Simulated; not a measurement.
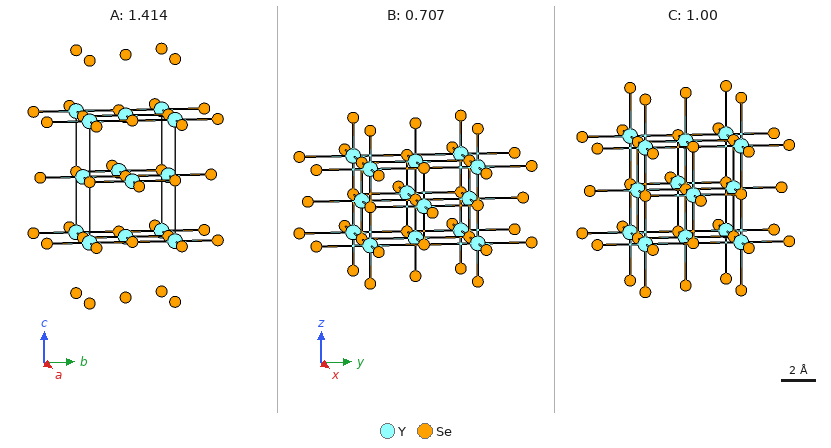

A scan of crystalline YSe (Fm-3m): the ratio of the cell's length along z to its lengths across, counted as 1 for the reference, is changed at fixed volume (a tetragonal or Bain path), with the atoms kept at their fractional coordinates. x, y and z are the Cartesian axes of the input. The picture is a ball-and-stick view of the conventional cell (4 times the calculation's cell), seen along the a axis, with a slight tilt. Lengths and directions refer to the drawn axes.

Theory: DFT PBEsol, scalar-relativistic, plane waves, PAW. (plane-wave cutoff 420 eV; k-point mesh 16 × 16 × 16; occupations gaussian; smearing width 0.15 eV; no spin polarisation). Energies (free energies at the smearing named) are counted from the cell as listed in its source, which wasn't relaxed.

**Rank the frames from lowest to highest energy.**

Lowest first: C (the relative ratio 1.00, 0 meV/atom), A (the relative ratio 1.414, 722 meV/atom), B (the relative ratio 0.707, 1690 meV/atom). Over the whole scan: the lowest computed point lies at the relative ratio 1.00 (0 meV/atom). The end points stand at 1690 meV/atom (0.707) and 722 meV/atom (1.414). The unrelaxed reference is under a pressure of −2.5 GPa. The distortion takes the space group from Fm-3m to I4/mmm. At the relative ratio 1.414 the cell of the drawing goes a 5.750 → 5.123 Å, b 5.750 → 5.123 Å, c 5.750 → 7.244 Å.

Timing: 5 of the runs behind this (PBEsol single point; inputs of 2 atoms) needed 5 to 22 s of wall time each (median 15 s), on one thread of AMD EPYC 7R43 (Zen 3) or Arm Neoverse V2. Launch command: `dft run input.yaml --threads 1 --pin off --max-ram 2560MiB --backend cpu --events-out ev --progress --plain --runs-dir out`. The hosts were shared, and the program was a development build.
